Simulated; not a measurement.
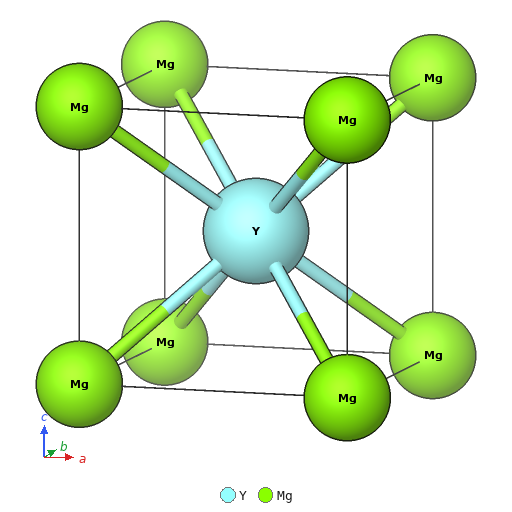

System: YMg, space group Pm-3m (No. 221). The picture shows the conventional cell.

Structure:
```
Y Mg
1.0
     3.75990    0.00000    0.00000
     0.00000    3.75990    0.00000
     0.00000    0.00000    3.75990
Y Mg
1 1
Direct
  0.50000 0.50000 0.50000
  0.00000 0.00000 0.00000
```

Calculation: volume, enthalpy and cell of a crystal along a series of hydrostatic pressures at zero temperature, keeping its symmetry; changes are against the given cell; the k mesh follows the cell and the gap; plane waves with PAW datasets, Γ-centred k mesh. Level: PBEsol, no spin polarisation.

| setting | value |
| --- | --- |
| wave cutoff | 420 eV |
| occupations | Gaussian |
| k mesh at zero pressure | 12×12×12 |
| smearing width at zero pressure | 0.1 eV |

The change of b equals the change of a; the change of c equals the change of a.

Describe the result: the volume change and change of a against applied pressure. The applied pressure takes the values −1, 0, 1, 4, 12, 25, 50, 90 GPa.

The volume change falls from 2.30 % at applied pressure −1 GPa to −48.76 % at 90 GPa. The change of a falls from 0.76 % at applied pressure −1 GPa to −19.98 % at 90 GPa. The solid is metallic at every point.

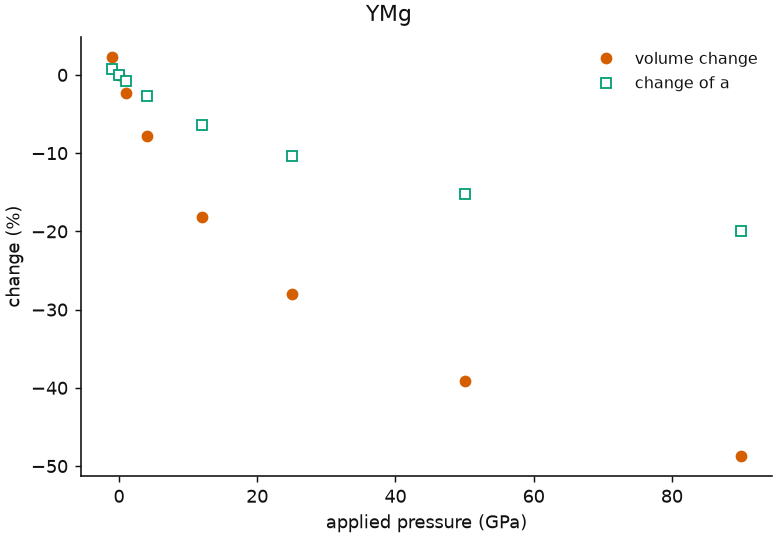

Keep in mind: far from the equilibrium volume.

Timing: 8 timed runs behind this (inputs of 2 atoms) took 9.3 to 21 s of wall time each (median 15 s), on one thread (processor not recorded). For example: PBEsol cell relaxation, 15 s. Launch command: `dft run input.yaml --threads 1 --pin off --max-ram 1331MiB --backend cpu --events-out ev --progress --plain --runs-dir out`. The program was a development build.
